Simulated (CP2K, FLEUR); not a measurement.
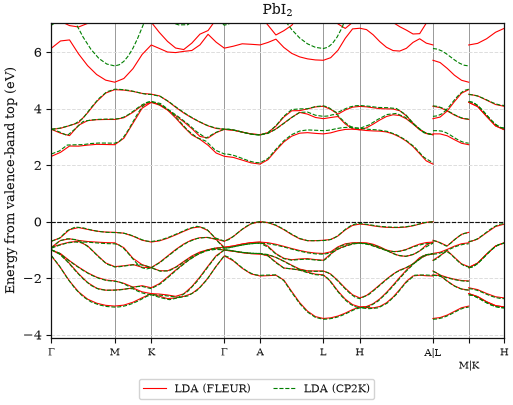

Band structures of CdI2-type PbI$_{2}$, space group P-3m1 (No. 164), 3 atoms in the cell (a = 4.555 Å, c = 6.977 Å (hexagonal axes)), by two programs with one functional on the same cell. Each is counted from its own valence-band top.

What changes from one program to the other?

Answer. LDA (FLEUR) gives a gap of 2.04 eV along the path and LDA (CP2K) gives a gap of 2.08 eV along the path.

Settings. LDA (FLEUR): all-electron, no spin polarisation, no spin-orbit coupling, 7×7×4 k mesh, Fermi-Dirac smearing of 0.05 eV (FLEUR). LDA (CP2K): GTH_POTENTIALS Pb GTH-PADE-q4, I GTH-PADE-q7; TZVP-MOLOPT-PBE-GTH basis, no spin polarisation, no spin-orbit coupling, 7×7×4 k mesh, Fermi-Dirac smearing of 0.026 eV (CP2K).

Spin-orbit coupling is left out, which matters for Pb and I. LDA (CP2K): the basis of atomic orbitals isn't converged, which shifts gaps and empty levels.

Wall-clock times with 3 atoms in the input: LDA band structure in CP2K, 28 s on one thread of Intel Xeon Platinum 8259CL (Skylake/Cascade Lake). Time covers all that its run computed. The hosts were shared with other jobs.
